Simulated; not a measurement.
## Single-point calculation, with input and output: Ru

Ru (P6₃/mmc, 4 atoms in the cell), computed with DFT PBEsol, scalar-relativistic, plane waves, PAW, no spin polarisation.

The structure derives from an entry of the Crystallography Open Database. It belongs to a series of runs on one base structure; here: the relaxed cell repeated 2 times. Figures and captions count atoms from 1; the log counts them from 0 in places.

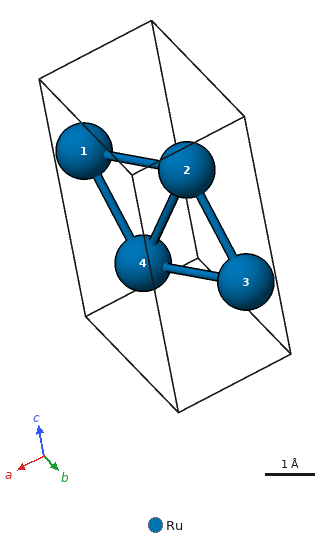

**Figure 1.** The structure as given in the input (ball-and-stick view of the cell of the calculation, seen at an oblique angle; atoms are numbered from 1 in the order of the input).

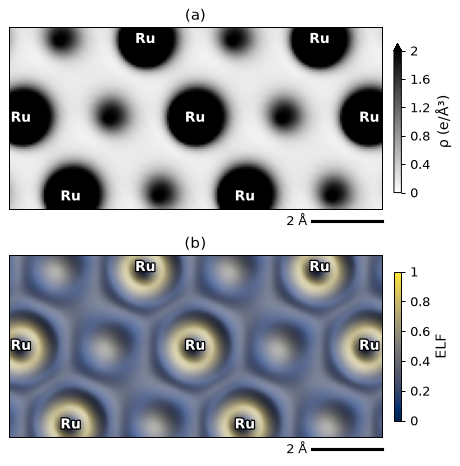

**Figure 2.** (a) valence electron density; (b) electron localisation function on the (11̄0) plane of the calculation cell. Ru–Ru (2.69 Å): the density is about 0.4 e/Å³ at the midpoint; the ELF is about 0.30 at the midpoint (no localised pair between them). Away from the nuclei the density in this plane falls to 0.3 e/Å³ at its lowest. The strong features right at Ru lie inside the PAW spheres (semicore, d or f shells) and say nothing about bonding. The plotted fields are those of the smooth pseudo-waves, so they aren't physical inside the PAW spheres.

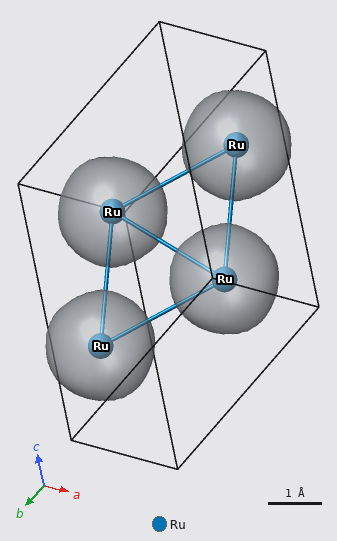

**Figure 3.** Isosurface of the valence pseudo-density at 0.6 e/Å³ (grey), seen at an oblique angle. Sticks mark near contacts. The outline is the calculation cell. At this value the density breaks into separate islands; it holds about 80 % of the electrons treated as valence (semicore included). It is pinched off along the Ru–Ru (2.63 Å) and Ru–Ru (2.69 Å) contacts. On the grid the lowest density along these lines, outside the cores, is 0.44 e/Å³ (Ru–Ru, 2.63 Å) and 0.4 e/Å³ (Ru–Ru, 2.69 Å).

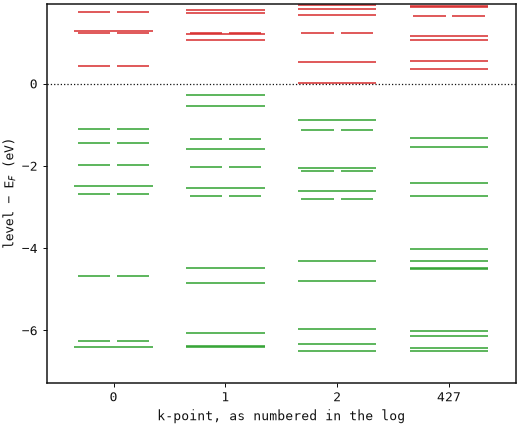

**Figure 4.** Kohn–Sham levels near the Fermi level (dotted) at the few k-points that the log prints; levels within 0.02 eV of each other stand side by side. The system is metallic on the full mesh.

These pictures come from the run below.

**Input**
```yaml
crystal:
  lattice:
    - [-2.6895239998, 0.0, 0.0]
    - [0.0, 4.6583922158, 0.0]
    - [1.3447619999, -2.3291961079, -4.2519209521]
  atoms:
    - { symbol: Ru, position: [0.875, 0.2083333333, 0.75] }
    - { symbol: Ru, position: [0.375, 0.7083333333, 0.75] }
    - { symbol: Ru, position: [0.125, 0.7916666667, 0.25] }
    - { symbol: Ru, position: [0.625, 0.2916666667, 0.25] }
basis:
  ecutwfc: 420
kpoints:
  mp_grid: { grid: [14, 14, 14] }
hamiltonian:
  xc: pbesol
scf:
  occupations: { method: gaussian, width: 0.15 }
output:
  forces: true
  stress: true
  eigenvalues: true
  write_density: true
  write_potential: true
  elf: true
  volumetric_format: npy
```

Command:
```bash
dft run input.yaml --threads 1 --pin off --max-ram 2560MiB --backend cpu --events-out ev --progress --plain --runs-dir out
```

**The program's output**
```
Engine: dft, x86_64-unknown-linux-gnu
Pseudopotentials: kind: paw
Pseudopotential: Ru, paw, valence charge 16, recommended cutoff 420 eV (normal), Ru.paw
Functional definition: PBEsol
  exchange = pbesol_x
  correlation = pbesol_c
Crystal: 4 atoms, lattice volume = 53.272 Å³
Basis set: ecut = 420 eV, 1049 PW (Γ), exchange–correlation on 36×64×72 points (8 copies of the dense FFT grid, shifted against one another)
Bands: 39, of which v1, the nominal top of the filled ones, is band 32 counted from 1 (31 counted from 0)
Symmetry: 16 space group operations
Space group: P63/mmc (ITA 194), of the structure as read, at distance tolerance 3.8e-5 Å
k-points: 428 of 2744
Non-local potential: Ru, projectors of the file, l = 0: 3, l = 1: 2, l = 2: 2, l = 3: 1
PAW form: soft (Blöchl's): semilocal exchange-correlation on the pseudo side does not see the compensation charge
PAW frozen core: Ru, regenerated for the run's functional, and the local potential with it (the file was generated under x = pbe(κ = 0.804, μ = 0.2195149727645171), c = pbe(β = 0.06672455060314922))
PAW one-centre angular grid: Ru, 590 points (default); XC on 64 Gauss nodes
Initial density: superposition of atomic densities (neutral atoms: chi_scale 0, normalization atom), corrected by the library's trained network
Initial wavefunctions: pseudopotential atomic-orbital guess
Functional: x = pbesol(κ = 0.804, μ = 0.12345679012345678), c = pbesol(β = 0.046)
SCF iter   1: F=—  HF=-23266.039901 eV  |F-HF|=—  |Δ(HF+E_count)|=         —  Δρ=1.10e-2  dr2=4.03e-2  ethr=1.77e-3  ⟨swp⟩=5.1  Hψ=57579  notcnv=0
preconditioner: auto → Kerker (q_TF=auto, 2.813 Å⁻¹)  [metal: Δε(μ)=0.004 eV  Ē_g=5.375 eV  σ=0.150 eV  W_gap=0.02  n_scr=20 (ndim 8)  ℏωp=28.8 eV  f_vac=0.000  D(μ)=3.33/eV (n_scr^D=38)]
SCF iter   2: F=—  HF=-23266.033136 eV  |F-HF|=—  |Δ(HF+E_count)|=   6.77e-3  Δρ=5.36e-3  dr2=8.37e-3  ethr=6.29e-5  ⟨swp⟩=2.7  Hψ=31446  notcnv=0
SCF iter   3: F=—  HF=-23266.031788 eV  |F-HF|=—  |Δ(HF+E_count)|=   1.35e-3  Δρ=8.44e-4  dr2=1.21e-4  ethr=1.31e-5  ⟨swp⟩=2.1  Hψ=24544  notcnv=0
SCF iter   4: F=—  HF=-23266.031844 eV  |F-HF|=—  |Δ(HF+E_count)|=   5.64e-5  Δρ=7.12e-5  dr2=1.83e-6  ethr=1.89e-7  ⟨swp⟩=2.7  Hψ=28634  notcnv=0
SCF iter   5: F=—  HF=-23266.031839 eV  |F-HF|=—  |Δ(HF+E_count)|=   5.10e-6  Δρ=2.47e-5  dr2=3.04e-7  ethr=2.86e-9  ⟨swp⟩=2.4  Hψ=27187  notcnv=0
SCF iter   6: F=-23266.031839 eV  HF=-23266.031839 eV  |F-HF|=3.96e-9  |Δ(HF+E_count)|=   8.59e-8  Δρ=5.99e-6  dr2=1.38e-8  ethr=1.56e-10  ⟨swp⟩=10.6  Hψ=101894  notcnv=0
SCF 1 converged in 6 iterations: F = -23266.031839 eV  dr2 = 1.38e-8
  greatest PAW one-centre occupation: 0.998 electrons in one spin orbital (limit 2), on the Ru atom at site 3 (counted from 0), in its partial waves of l = 0
SCF converged after 6 iterations
Free energy (F): -23266.031839 eV
Harris-Foulkes:  -23266.031839 eV  (|F-HF|=3.96e-9)
Internal energy: -23265.994189 eV  (E = F + TS)
E sigma→0 (E₀):  -23266.013014 eV
Entropy (-TS):   -0.037650 eV (-9.413 meV/atom)
Fermi energy:    23.936544 eV
--- Per-component energies (eV) ---
  E_band       = -188.306641
  E_kinetic    = 2058.964800
  E_local      = -4951.837120  (includes V_loc(G=0)·N_el)
  E_nonlocal   = 1378.619228
  E_hartree    = 1585.943851
  E_xc         = -759.342907
  E_vxc        = -956.653904  (∫ρ·V_xc dr)
  E_paw        = -13597.541703  (= ΣΔE_a)
  E_vpaw       = -889.282114  (= ΣTr[D̂ρ^β])
  E_aug_tail   = -0.000878  (compensation charges beyond the density's cutoff)
  E_ewald      = -8981.812644
  E_core_change = 1.013184  (= ΣΔE_core)
  E_smearing   = -0.037650  (= −TS)
  E_closure    = -0.000000  (closes the sum)
  Σ components = -23266.031839   (vs F -23266.031839, Δ=0.00e0)
--- Forces (eV/Å), atoms counted from 1 ---
  atom   1  Ru     0.00000000     0.01433497     0.00000000
  atom   2  Ru     0.00000000     0.01433497     0.00000000
  atom   3  Ru     0.00000000    -0.01433497     0.00000000
  atom   4  Ru     0.00000000    -0.01433497     0.00000000
  max |Σ_I F_I| component: 3.47e-18 eV/Å
--- Stress (GPa, compression-positive) ---
        0.485164       0.000000       0.000000
        0.000000       0.165341       0.000000
        0.000000       0.000000      -0.335334
  P = ⅓ Tr σ = 0.1051 GPa (1.051 kbar)
--- Band table (eV; the first three rows and the last of 428) ---
  k-point 0: bands = ["-49.1721", "-48.9474", "-48.9447", "-48.9447", "-19.7205", "-19.6119", "-19.6119", "-18.8148", "-18.8148", "-18.8001", "-18.8001", "-18.7199", "-18.7170", "-18.5372", "-18.5343", "-18.4892", "15.7632", "17.5400", "17.6904", "17.6904", "19.2600", "19.2600", "21.2468", "21.2478", "21.4419", "21.9574", "21.9584", "22.4949", "22.4965", "22.8401", "22.8401", "24.3778", "24.3778", "25.1640", "25.1658", "25.2048", "25.6817", "25.6817", "27.3784"]
  k-point 1: bands = ["-49.1694", "-48.9529", "-48.9503", "-48.9365", "-19.7058", "-19.6318", "-19.5775", "-18.8485", "-18.8480", "-18.7809", "-18.7673", "-18.7177", "-18.7147", "-18.5395", "-18.5366", "-18.5054", "15.8222", "17.5252", "17.5602", "17.8797", "19.1009", "19.4664", "21.2075", "21.2085", "21.4117", "21.9212", "21.9221", "22.3381", "22.5813", "22.5828", "23.3830", "23.6596", "25.0043", "25.1415", "25.1692", "25.1709", "25.6446", "25.7196", "26.6537"]
  k-point 2: bands = ["-49.1612", "-48.9607", "-48.9587", "-48.9288", "-19.6624", "-19.6363", "-19.5313", "-18.9089", "-18.8804", "-18.7508", "-18.7485", "-18.7110", "-18.7080", "-18.5533", "-18.5463", "-18.5434", "15.9955", "17.4327", "17.6178", "17.9829", "19.1284", "19.6209", "21.1207", "21.1215", "21.3261", "21.8205", "21.8214", "21.8922", "22.8071", "22.8084", "23.0479", "23.9453", "24.4689", "25.1755", "25.1771", "25.6115", "25.7557", "25.8591", "25.9343"]
  k-point 427: bands = ["-48.9735", "-48.9677", "-48.9218", "-48.9160", "-19.6238", "-19.5995", "-19.4752", "-19.4180", "-19.0528", "-18.9785", "-18.9348", "-18.9111", "-18.7605", "-18.7491", "-18.7215", "-18.6970", "17.4303", "17.5221", "17.8054", "17.9287", "19.4270", "19.4568", "19.6343", "19.9164", "21.2109", "21.5130", "22.3939", "22.6131", "24.3047", "24.4953", "24.9860", "25.1042", "25.5877", "25.5879", "25.7885", "25.8154", "26.6145", "27.2271", "29.1879"]
```

**Results in brief**

```tsv
quantity	value
outcome	converged
space group (tolerance 0.01 Å)	P6₃/mmc (194)
electrons treated	64
free energy	−23266.0318 eV
Fermi energy	23.937 eV
gap on the k-point mesh	none (metallic)
pressure	0.11 GPa
largest force (length of the vector)	0.014 eV/Å
hardware	1 thread of Oxide Virtual Turin-like (Zen 5), 32 GiB of memory available, shared host
wall time	50 s
peak memory	0.82 GiB
```
